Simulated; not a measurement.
Take the following structure.

```cif
data_structure
_symmetry_space_group_name_H-M 'P 3 m 1'
_symmetry_Int_Tables_number 156
_cell_length_a 3.3536
_cell_length_b 3.3536
_cell_length_c 5.4997
_cell_angle_alpha 90.000
_cell_angle_beta 90.000
_cell_angle_gamma 120.000
_cell_volume 53.57
loop_
_atom_site_label
_atom_site_type_symbol
_atom_site_symmetry_multiplicity
_atom_site_Wyckoff_symbol
_atom_site_fract_x
_atom_site_fract_y
_atom_site_fract_z
_atom_site_occupancy
In1 In 1 a 0.00000 0.00000 0.99711 1
Ga1 Ga 1 c 0.66667 0.33333 0.49592 1
N1 N 1 c 0.66667 0.33333 0.14601 1
N2 N 1 a 0.00000 0.00000 0.60256 1
```

### What crystal do these data define?

It has the composition InGaN2. Space group P3m1 (No. 156), lattice primitive hexagonal. Content of the cell: 1 In, 1 Ga, 2 N (Z = 1). Each In atom has four N in a tetrahedral arrangement at 2.10 to 2.17 Å around it. Each Ga atom is coordinated by four N in a tetrahedral arrangement at 1.92 to 2.02 Å. N takes two kinds of site: 1c with three In and one Ga in a distorted tetrahedral arrangement (2.10 Å to In, 1.92 Å to Ga); 1a with three Ga and one In in a distorted tetrahedral arrangement (2.02 Å to Ga, 2.17 Å to In). The bonds build a three-dimensional framework.

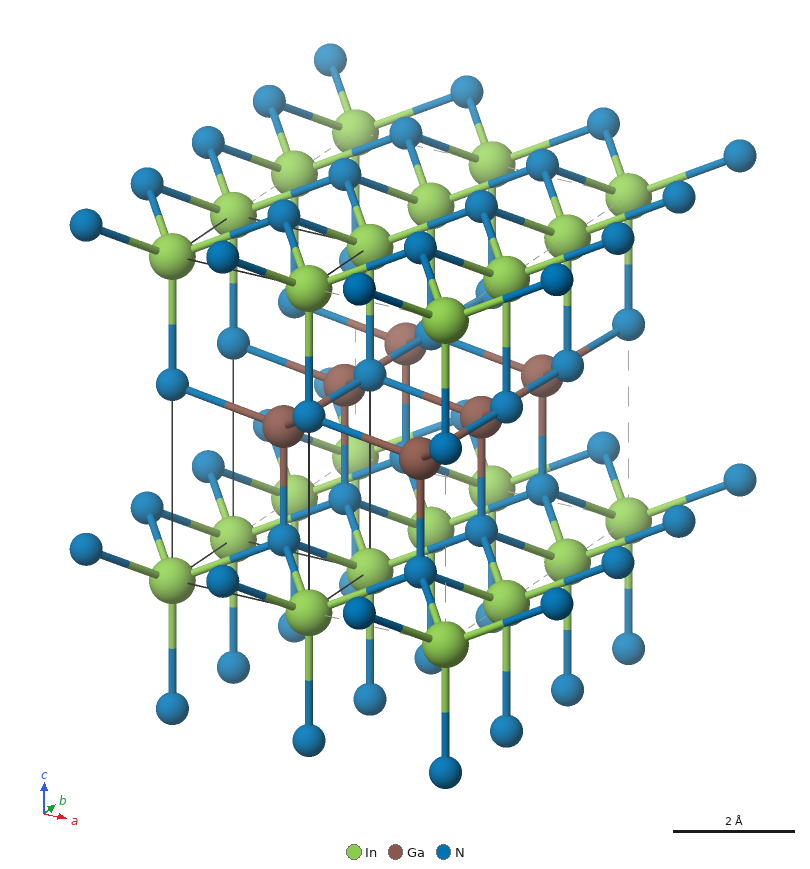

The figure gives a ball-and-stick picture of the atoms, viewed slightly off an axis. A block of 2×3×1 cells is shown, with one conventional unit cell in solid outline. Some neighbours outside the box are added. Colours: indium green, gallium brown, nitrogen blue.

The model was built from a structure listed in the Materials Project. Earlier steps of the study, as a rule a relaxation of our own, may have changed the cell and positions, so they can lie some per cent off the listed ones. A calculation with the program used it as input.

Cost: the PBEsol single point behind this (8 atoms in its input) took 12 s of wall time on 2 threads of virtual AMD Turin (Zen 5), with a peak memory of 0.57 GiB. Launch command: `dft run input.yaml --threads 2 --pin off --max-ram 5120MiB --backend cpu --events-out ev --progress --plain --runs-dir out`. The host was shared, so the time is rough. The program was a development build.
